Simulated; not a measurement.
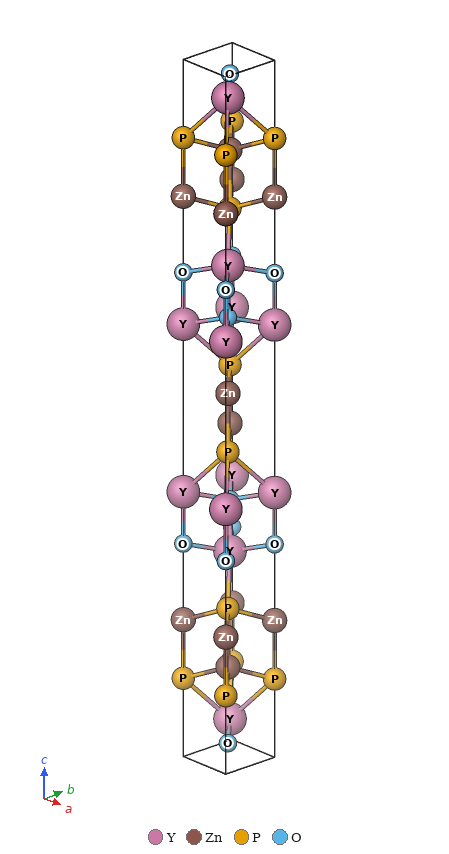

The crystal in a ball-and-stick representation, seen slightly off an axis. The lines enclose the conventional unit cell; boundary atoms appear with their images.

YZnPO, space group R-3m (No. 166), a = 3.875 Å, b = 3.875 Å, c = 30.293 Å, α = 90.00°, β = 90.00°, γ = 120.00°. The initial geometry was a structure listed in the Materials Project. Earlier steps of the study, as a rule a relaxation of our own, may have changed the cell and positions, so they can lie some per cent off the listed ones. It went into a calculation with the program.

This one geometry was computed with an electronic-structure code (DFT, plane waves, PAW) at five levels of theory: r2SCAN, PBE, PBE with spin-orbit coupling, PBE0 and HSE06. It was relaxed beforehand with r2SCAN.

> Which level gives the highest pressure at this volume, and what does that say about its equilibrium volume?

Highest: PBE (1.8 GPa) and PBE with spin-orbit coupling (1.8 GPa), which points to the largest equilibrium volume. Lowest, with the smallest volume: r2SCAN (0.0 GPa), PBE0 (0.3 GPa) and HSE06 (0.5 GPa). Levels within 0.5 GPa of each other can't be told apart.

> How does the band gap change with the level of theory?

PBE with spin-orbit coupling: a gap of 1.25 eV, indirect; PBE: a gap of 1.27 eV, indirect; r2SCAN: a gap of 1.56 eV, indirect; HSE06: a gap of 2.05 eV, indirect; PBE0: a gap of 2.71 eV, indirect.

> Collect the results in a table.

| level | cutoff (eV) | k-mesh of the run's cell | gap (eV) | pressure (GPa) |
| --- | --- | --- | --- | --- |
| r2SCAN | 500 | 8×8×8 | 1.56 | 0.0 |
| PBE | 420 | 8×8×8 | 1.27 | 1.8 |
| PBE with spin-orbit coupling | 420 | 8×8×8 | 1.25 | 1.8 |
| PBE0 | 420 | 4×4×4 | 2.71 | 0.3 |
| HSE06 | 420 | 4×4×4 | 2.05 | 0.5 |

Gaps are taken on the k-mesh or band path of each run.

Timing: 5 timed runs behind this (inputs of 8 atoms) needed 9 s to 2.4 min of wall time each (median 64 s), on 4 threads of Arm Neoverse V1. Among them: PBE band structure, 9 s; r2SCAN single point, 15 s; HSE06 single point, 2.4 min; PBE0 single point, 2.4 min. Launch command: `dft run input.yaml --threads 4 --pin off --max-ram 5529MiB --backend cpu --events-out ev --progress --plain --runs-dir out`. This isn't a like-for-like benchmark. The hosts were shared, so the times are rough. The program was a development build.
